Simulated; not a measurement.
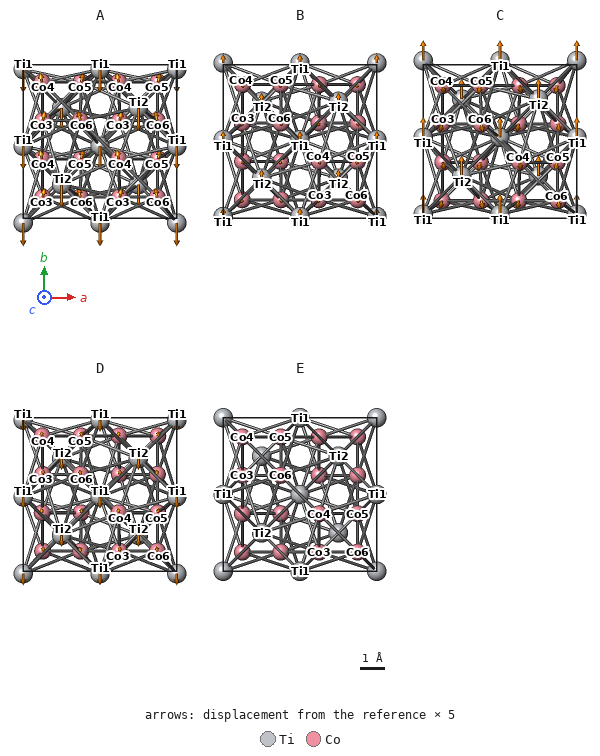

A crystal of TiCo₂ (Fd-3m): a normal mode at the zone centre (one arbitrary combination within a set of 3 degenerate modes) is frozen in with the cell fixed, the amplitude being the largest displacement of an atom. A ball-and-stick model of the conventional cell (4 times the calculation's cell), seen along the c axis. Orange arrows: displacements from the reference. Lengths and directions refer to the drawn axes.

Theory: DFT PBEsol, scalar-relativistic, plane waves, PAW. Settings: plane-wave cutoff 420 eV; k-point mesh 12 × 12 × 12; occupations gaussian; smearing width 0.15 eV; no spin polarisation. Energies (free energies at the smearing named) are counted from the relaxed crystal.

Q: Rank the frames from lowest to highest energy.

A: Lowest first: E (the amplitude 0.00 Å, 0.0 meV/cell), B (the amplitude 0.075 Å, 40.1 meV/cell), D (the amplitude −0.10 Å, 71.2 meV/cell), C (the amplitude 0.175 Å, 217.2 meV/cell), A (the amplitude −0.20 Å, 283.0 meV/cell). Over the whole scan: the harmonic wavenumber of the mode is 167 cm⁻¹, a stable vibration. The lowest computed point lies at the amplitude 0.00 Å (0.0 meV/cell). The end points stand at 283.0 meV/cell (−0.20 Å) and 283.0 meV/cell (0.20 Å). The well is symmetric. At the highest point the shortest interatomic distance is 2.26 Å, against 2.32 Å in the reference.

Limits of the set-up: an element that often carries a moment was run without spin polarisation.

Wall-clock times, where recorded: PBEsol single point (9 runs, 6 atoms), 19 to 33 s each on 1 to 2 threads; PBEsol phonon run, 3.1 min on 2 threads. They ran on Arm Neoverse V1 or Arm Neoverse V2. Launch command of the longest: `dft run input.yaml --threads 2 --pin off --max-ram 5120MiB --backend cpu --events-out ev --progress --plain --runs-dir out`. This isn't a like-for-like benchmark. The hosts were shared, so the times are rough. The program was a development build.
